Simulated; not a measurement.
**Single-point calculation of PtTe2**

PtTe2 (3 atoms in the cell), computed with DFT, r2SCAN, plane waves, PAW, no spin polarisation.

The structure derives from an entry of the Crystallography Open Database. Some settings of this run were made unusual or wrong on purpose.

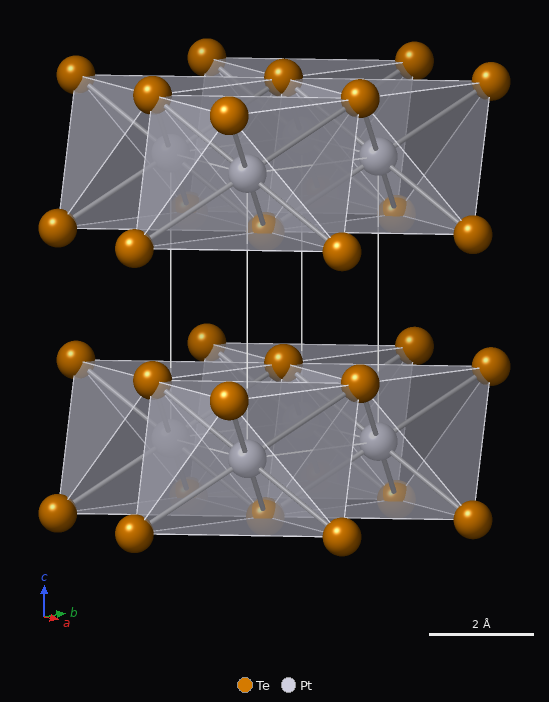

**Figure 1.** The structure as given in the input (polyhedral view of the cell of the calculation, seen slightly off an axis; polyhedra are completed across the faces of the cell). An atom can appear more than once, as a periodic image.

**The input**
```yaml
crystal:
  lattice:
    - [4.047593592765, 0.0, 0.0]
    - [-2.023796796383, 3.50531887553, 0.0]
    - [0.0, 0.0, 5.5283726435]
  atoms:
    - { symbol: Te, position: [0.3333333333333, 0.6666666666667, 0.246792164] }
    - { symbol: Te, position: [0.6666666666667, 0.3333333333333, 0.753207836] }
    - { symbol: Pt, position: [0.0, 0.0, 0.0] }
basis:
  ecutwfc: 500
  ecutrho_ratio: 2
kpoints:
  mp_grid: { grid: [10, 10, 6] }
hamiltonian:
  xc: r2scan
scf:
  occupations: { method: gaussian, width: 0.05 }
  max_iter: 50
output:
  forces: true
  stress: true
```

Run on 4 threads of AMD EPYC (Zen 5), 32 GiB of memory available, shared host.

Run as:
```bash
dft run input.yaml --threads 4 --pin off --max-ram 7168MiB --backend cpu --events-out ev --progress --plain --runs-dir out
```

**The program's output**
```
Warning: basis.ecutrho_ratio = 2 (ecutrho = 1000 eV) is below the records' recommended 2000 eV
settings of this run that can trade accuracy for cost: basis.ecutrho_ratio < 4. Do not mix this run's numbers with those of runs without the same settings; the input reference describes each key
Engine: dft, x86_64-unknown-linux-gnu
Pseudopotentials: kind: paw
Pseudopotential: Te, paw, valence charge 16, recommended cutoff 500 eV (meta_gga), Te.paw
Pseudopotential: Pt, paw, valence charge 18, recommended cutoff 500 eV (meta_gga), Pt.paw
Functional definition: r2SCAN
  parameter k0 = 0.174
  parameter k1 = 0.065
  parameter a1 = 4.9479
  exchange = r2scan_x(k0 = k0, k1 = k1, a1 = a1)
  correlation = r2scan_c
Crystal: 3 atoms, lattice volume = 78.437 Å³
Basis set: ecut = 500 eV, 2019 PW (Γ), exchange–correlation on 120×120×144 points (64 copies of the dense FFT grid, shifted against one another)
Bands: 29, of which v1, the nominal top of the filled ones, is band 25 counted from 1 (24 counted from 0)
Symmetry: 12 space group operations
Space group: P-3m1 (ITA 164), of the structure as read, at distance tolerance 4.3e-5 Å
k-points: 72 of 600
Non-local potential: Te, projectors of the file, l = 0: 2, l = 1: 2, l = 2: 2, l = 3: 2
Non-local potential: Pt, projectors of the file, l = 0: 3, l = 1: 2, l = 2: 2, l = 3: 1
PAW form: soft (Blöchl's): semilocal exchange-correlation on the pseudo side does not see the compensation charge
PAW frozen core: Te, regenerated for the run's functional (the file was generated under x = pbe(κ = 0.804, μ = 0.2195149727645171), c = pbe(β = 0.06672455060314922))
PAW frozen core: Pt, regenerated for the run's functional (the file was generated under x = pbe(κ = 0.804, μ = 0.2195149727645171), c = pbe(β = 0.06672455060314922))
PAW one-centre angular grid: Te, 590 points (default); XC on 160 Gauss nodes
PAW one-centre angular grid: Pt, 590 points (default); XC on 160 Gauss nodes
Initial density: superposition of atomic densities (neutral atoms: chi_scale 0, normalization atom), corrected by the library's trained network
Initial wavefunctions: pseudopotential atomic-orbital guess
Functional: x = r2scan, c = r2scan; τ floored in thin density (d = 2e-4 eV/Å³)
SCF iter   1: F=—  HF=-26527.700902 eV  |F-HF|=—  |Δ(HF+E_count)|=         —  Δρ=5.96e-3  dr2=3.99e-2  dr2_τ=3.55e-2  ethr=1.77e-3  ⟨swp⟩=6.3  Hψ=9026  notcnv=0
preconditioner: auto → LDOS  [metal: Δε(μ)=0.043 eV  Ē_g=8.536 eV  σ=0.050 eV  W_gap=0.46  n_scr=22 (ndim 8)  ℏωp=19.7 eV  f_vac=0.023  D(μ)=1.19/eV (n_scr^D=2)  β→1.0]
SCF iter   2: F=—  HF=-26527.724787 eV  |F-HF|=—  |Δ(HF+E_count)|=   2.39e-2  Δρ=2.91e-3  dr2=9.09e-3  dr2_τ=3.67e-3  ethr=7.98e-5  ⟨swp⟩=2.5  Hψ=3773  notcnv=0  defer=6
SCF iter   3: F=—  HF=-26527.723580 eV  |F-HF|=—  |Δ(HF+E_count)|=   1.21e-3  Δρ=5.43e-4  dr2=2.59e-4  dr2_τ=3.71e-5  ethr=1.82e-5  ⟨swp⟩=2.8  Hψ=3751  notcnv=0  defer=6
SCF iter   4: F=—  HF=-26527.723610 eV  |F-HF|=—  |Δ(HF+E_count)|=   2.94e-5  Δρ=2.16e-4  dr2=5.26e-5  dr2_τ=2.13e-6  ethr=5.18e-7  ⟨swp⟩=2.0  Hψ=3593  notcnv=0  defer=6
SCF iter   5: F=—  HF=-26527.723601 eV  |F-HF|=—  |Δ(HF+E_count)|=   8.92e-6  Δρ=4.44e-5  dr2=1.85e-6  dr2_τ=2.47e-7  ethr=1.05e-7  ⟨swp⟩=2.0  Hψ=3593  notcnv=0  defer=6
SCF iter   6: F=-26527.723601 eV  HF=-26527.723601 eV  |F-HF|=4.55e-8  |Δ(HF+E_count)|=   2.33e-7  Δρ=1.11e-5  dr2=9.19e-8  dr2_τ=1.20e-9  ethr=2.00e-10  ⟨swp⟩=3.8  Hψ=9110  notcnv=0
SCF 1 converged in 6 iterations: F = -26527.723601 eV  dr2 = 9.19e-8
  greatest PAW one-centre occupation: 1.000 electrons in one spin orbital (limit 2), on the Pt atom at site 2 (counted from 0), in its partial waves of l = 0
```

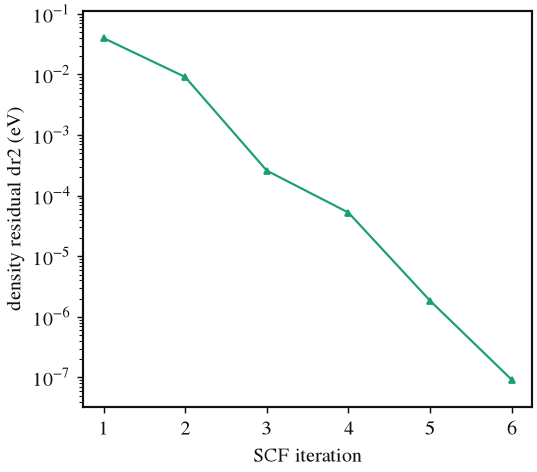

**Figure 2.** Convergence of the self-consistent field: density residual dr2 against the SCF iteration. The residual falls at every step.

```
SCF converged after 6 iterations
Free energy (F): -26527.723601 eV
Harris-Foulkes:  -26527.723601 eV  (|F-HF|=4.55e-8)
Internal energy: -26527.722293 eV  (E = F + TS)
E sigma→0 (E₀):  -26527.722947 eV
Entropy (-TS):   -0.001308 eV (-0.436 meV/atom)
Fermi energy:    12.487845 eV
--- Per-component energies (eV) ---
  E_band       = -798.186502
  E_kinetic    = 998.909262
  E_local      = -4877.645574  (includes V_loc(G=0)·N_el)
  E_nonlocal   = -419.886913
  E_hartree    = 2554.200240
  E_xc         = -481.001845
  E_vxc        = -561.999311  (∫ρ·V_xc dr)
  E_paw        = -18853.190988  (= ΣΔE_a)
  E_vpaw       = -1081.367488  (= ΣTr[D̂ρ^β])
  E_aug_tail   = -0.006711  (compensation charges beyond the density's cutoff)
  E_vtau       = 35.416647  (kinetic-family band-sum trace: ∫τ·v_τ [+ j·A + Jᵃ·Aᵃ] dr)
  E_ewald      = -5449.437980
  E_core_change = 0.338216  (= ΣΔE_core)
  E_smearing   = -0.001308  (= −TS)
  E_closure    = -0.000000  (closes the sum)
  Σ components = -26527.723601   (vs F -26527.723601, Δ=0.00e0)
--- Forces (eV/Å), atoms counted from 1 ---
  atom   1  Te    -0.00000000    -0.00000000    -0.00454318
  atom   2  Te     0.00000000     0.00000000     0.00454318
  atom   3  Pt    -0.00000000     0.00000000     0.00000000
  max |Σ_I F_I| component: 8.67e-19 eV/Å
--- Stress (GPa, compression-positive) ---
       -0.044857       0.000000       0.000000
       -0.000000      -0.044857      -0.000000
       -0.000000      -0.000000       0.051536
  P = ⅓ Tr σ = -0.0127 GPa (-0.127 kbar)
settings of this run that can trade accuracy for cost: basis.ecutrho_ratio < 4. Do not mix this run's numbers with those of runs without the same settings; the input reference describes each key
```

**Outcome**

```csv
quantity,value
outcome,converged
space group (tolerance 0.01 Å),P-3m1 (164)
electrons treated,50
free energy,−26527.7236 eV
Fermi energy,12.488 eV
pressure,−0.01 GPa
largest force (length of the vector),0.005 eV/Å
wall time,1.9 s (CPU time 7.2 s)
peak memory,0.68 GiB
```

**Notes**

This input holds a deliberate fault: a density cutoff below the usual four times the waves' (`basis.ecutrho_ratio`). It hardly changed the energy here: the run converged to that of the sound run within 1 meV per atom. The program warns: the cutoff is below the recommended one.
